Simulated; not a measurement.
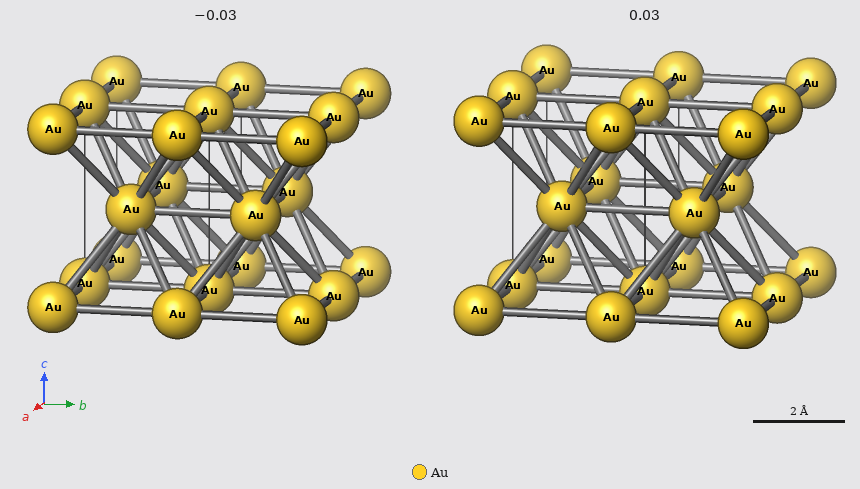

Crystalline Au (set up in Fm-3m), under equal strain along all axes (cell held, atoms fixed by symmetry), with energies (extrapolated to zero smearing) counted from the relaxed crystal, which is the row at zero; the cubic crystal is set up in a tetragonal cell with a = a(cubic)/√2 and c = a(cubic). The picture shows the first and the last member. Style: ball-and-stick. Shown: the cell of the calculation, repeated 2 × 2 × 1 with one cell outlined, slightly off an axis.

Computed with an electronic-structure code: DFT PBE, scalar-relativistic, plane waves, PAW. Settings: plane-wave cutoff 420 eV; k-point mesh 18 × 18 × 12; occupations gaussian; smearing width 0.1 eV; no spin polarisation.

```csv
strain,energy (meV/atom),a (Å),c (Å)
−0.03,73.96,2.852,4.033
−0.02,31.39,2.881,4.075
−0.01,7.51,2.911,4.116
0.0,0.00,2.940,4.158
0.01,6.64,2.969,4.199
0.02,?,?,?
0.03,54.69,3.028,4.283
```

> Fill in the missing row.

A parabola through three neighbouring rows (0.0, 0.01, 0.03) gives, with Lagrange weights, (−0.3333)(0.00) + (1.0000)(6.64) + (0.3333)(54.69) = 24.87 meV/atom. The calculation gives 25.44 meV/atom (a = 2.999 Å, c = 4.241 Å). The estimate is 0.57 meV/atom too low. From the first member to the last: Au–Au 2.852 → 3.028 Å.

The whole series:

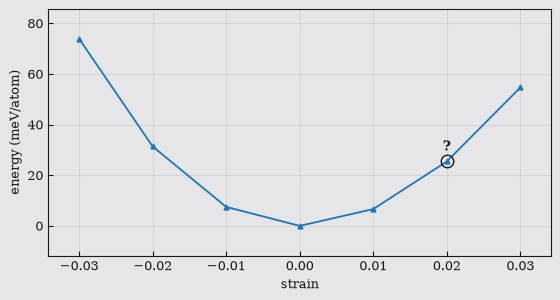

Cost: 7 of the runs behind this (PBE single point; inputs of 2 atoms) took 5.3 to 8.6 s of wall time each (median 7 s), on one thread of Intel Xeon 6975P-C (Granite Rapids) or Intel Xeon Platinum 8375C (Ice Lake). Launch command: `dft run input.yaml --threads 1 --pin off --max-ram 2560MiB --backend cpu --events-out ev --progress --plain --runs-dir out`. The hosts were shared with other jobs. The program was a development build.
